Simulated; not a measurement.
A series of calculations on C

Part 1: Relaxation

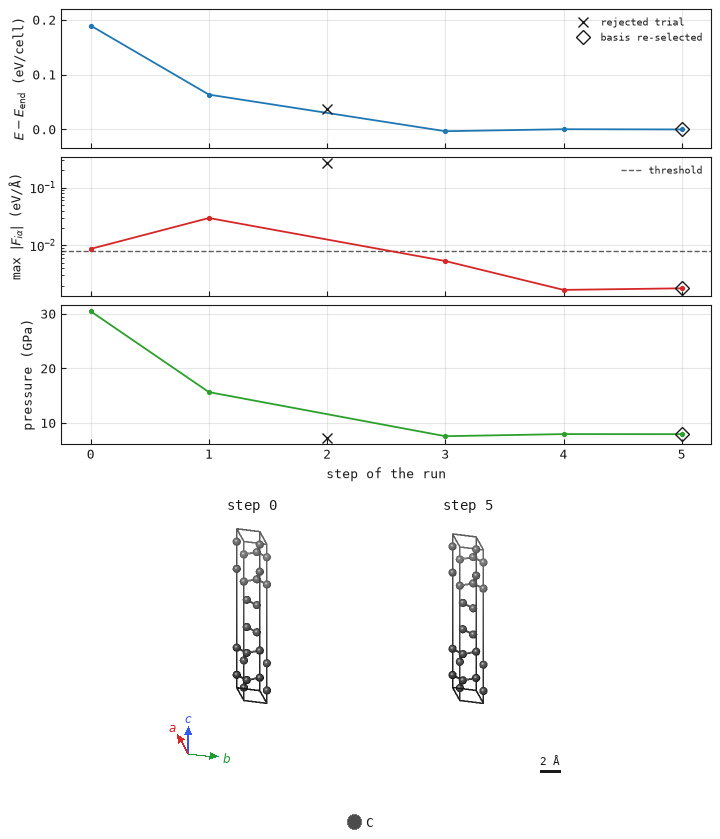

First and last geometry of a relaxation of crystalline C (set up in R-3m), with the history of the run. Style: ball-and-stick. Shown: the conventional cell (3 times the calculation's cell), from a free direction. Lengths and directions refer to the drawn axes.

Case: relaxed at 8 GPa.

These are results of DFT r2SCAN, scalar-relativistic, plane waves, PAW, not measurements.

The input:
```yaml
crystal:
  lattice:
    - [1.1924724914, 0.6884743139, 6.5038033922]
    - [-1.1924724914, 0.6884743139, 6.5038033922]
    - [0.0, -1.3769486278, 6.5038033922]
  atoms:
    - { symbol: C, position: [0.9187626819, 0.9187626819, 0.9187626819] }
    - { symbol: C, position: [0.2520975368, 0.2520975368, 0.2520975368] }
    - { symbol: C, position: [0.7479024632, 0.7479024632, 0.7479024632] }
    - { symbol: C, position: [0.0812373181, 0.0812373181, 0.0812373181] }
basis:
  ecutwfc: 500
kpoints:
  mp_grid: { grid: [18, 18, 18] }
hamiltonian:
  xc: r2scan
scf:
  occupations: { method: gaussian, width: 0.01 }
output:
  forces: true
  stress: true
  eigenvalues: true
relax:
  adjacent_minimum: "off"
  f_tol: 0.008
  max_steps: 50
  cell: { stress_tol: 0.08, p_target: 8.0 }
```

Run as
```bash
dft run input.yaml --threads 1 --pin off --max-ram 2560MiB --backend cpu --events-out ev --progress --plain --runs-dir out
```

Q: Read the history and describe the run.

A: It converged. The energy falls by 0.190 eV per cell of the calculation in 3 accepted moves (5 points after the start). With the target pressure of 8 GPa, the enthalpy E + pV changes by −0.172 eV per cell of the calculation. Largest force component: 0.0087 eV/Å at the start, 0.0018 eV/Å at the end. Pressure: 30.47 GPa at the start and 7.97 GPa at the end. The line search rejected the trial step at point 2 of the run, counted from 0. The SCF was repeated once at an unchanged geometry on a basis and grid sized afresh for the cell, which shifted the energy by 0.4 meV per cell of the calculation at most. No atom moves by more than 0.005 Å relative to the cell. The drawn cell changes as follows: a = b 2.385 → 2.440 Å (+2.3 %), c 19.511 → 18.836 Å (−3.5 %); the volume changes by +1.1 %. Near-neighbour distances that change, for instance: C1–C2 1.377 → 1.409 Å. The space group stays R-3m (No. 166). Cost: 2.4 min on 1 thread of Intel(R) Xeon(R) Platinum 8375C CPU @ 2.90GHz (Ice Lake), on a shared host, peak memory 0.68 GiB.

Limits of the set-up: without a dispersion correction the spacing of layers or molecules that only dispersion holds together is unreliable.

Part 2: Relaxation

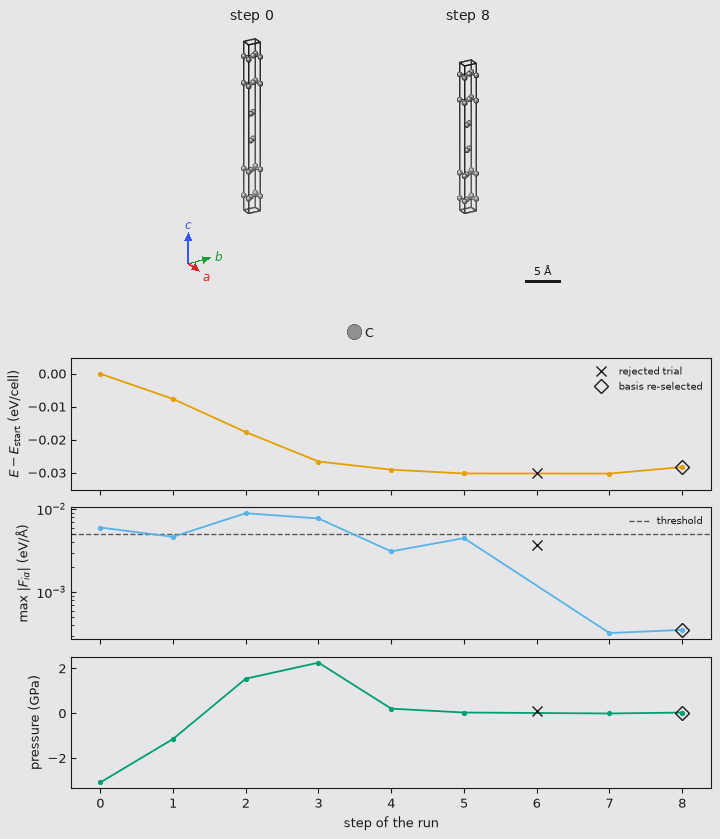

First and last geometry of a relaxation of crystalline C (set up in R-3m), with the history of the run. A ball-and-stick model of the conventional cell (3 times the calculation's cell), seen slightly off an axis. Lengths and directions refer to the drawn axes.

The calculation used an electronic-structure code, DFT r2SCAN, scalar-relativistic, plane waves, PAW. Set-up: plane-wave cutoff 500 eV; k-point mesh 18 × 18 × 18; occupations gaussian; smearing width 0.01 eV; no spin polarisation; cell and atoms relaxed; force threshold 0.005 eV/Å; at most 80 steps.

Read the history and describe the run.

It converged. Over 6 accepted moves (8 points after the start) the energy falls by 28.3 meV per cell of the calculation. The largest force component goes from 0.006 to 0.00035 eV/Å. The pressure goes from −3.08 to 0.03 GPa. The line search rejected the trial step at point 6 of the run, counted from 0. At 1 point the geometry stayed and the basis and grid were re-selected for the new cell (energy shift of 2.0 meV per cell of the calculation at most each time). The largest moves relative to the cell, 0.13 Å, are those of C atoms. The drawn cell changes as follows: a = b 2.466 → 2.456 Å (−0.4 %), c 24.848 → 21.736 Å (−12.5 %); the volume changes by −13.3 %. Near-neighbour distances that change, for instance: C–C 1.424 → 1.418 Å. The space group stays R-3m (No. 166).

Limits of the set-up: without a dispersion correction the spacing of layers or molecules that only dispersion holds together is unreliable.

Part 3: A change

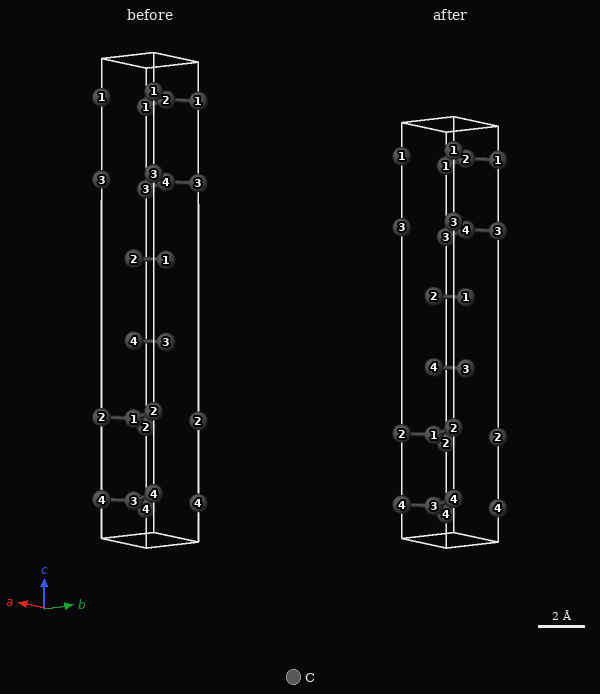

Left: crystalline C (set up in R-3m). Right: the same structure after one change, at the same scale. The picture is a ball-and-stick view of the conventional cell (3 times the calculation's cell), seen from a free direction. Lengths and directions refer to the drawn axes.

Level of theory: DFT r2SCAN, scalar-relativistic, plane waves, PAW. Settings: plane-wave cutoff 500 eV; k-point mesh 18 × 18 × 18; occupations gaussian; smearing width 0.01 eV; no spin polarisation.

The crystal is put under a hydrostatic pressure of 8 GPa. Cell and atoms are relaxed at that pressure.

How do the computed properties respond?

Answer. The energy rises by 25.1 meV per atom. Pressure: 0.0 GPa before, 8.0 GPa after. The drawn cell changes as follows: a = b 2.456 → 2.440 Å (−0.6 %), c 21.736 → 18.836 Å (−13.3 %); the volume changes by −14.4 %. The atoms keep their places relative to the cell (all moves are under 0.005 Å). Among the bonded contacts that change: C–C 1.418 → 1.409 Å. The space group stays R-3m (No. 166).

Limits of the set-up: without a dispersion correction the spacing of layers or molecules that only dispersion holds together is unreliable.
